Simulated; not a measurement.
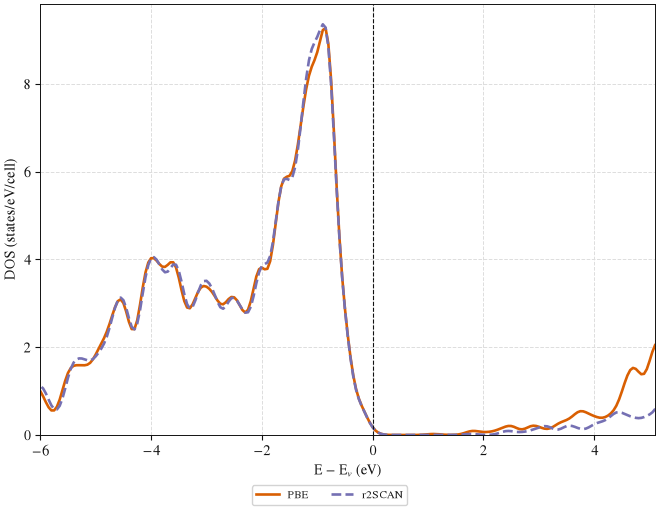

Total densities of states of SnO$_{2}$, space group P4_2/mnm, 6 atoms in the cell, by two methods on the same cell. The curves are built from the levels of the k mesh with Gaussians 0.3 eV wide, which also blur the band edges. Each is counted from its own valence-band top.

### What changes from one method to the other?

PBE gives a gap of 1.10 eV and r2SCAN gives a gap of 1.77 eV.

Settings. PBE: DFT, PBE, plane waves, PAW, no spin polarisation, 6×6×8 k mesh, 420 eV cutoff. r2SCAN: DFT, r2SCAN, plane waves, PAW, no spin polarisation, 6×6×8 k mesh, 500 eV cutoff.

Cost: of two timed runs behind this, the shorter took 3.1 s of wall time and the longer 6.5 s, on 4 threads of Intel Xeon Platinum 8259CL (Skylake/Cascade Lake). Shared hosts; development build.
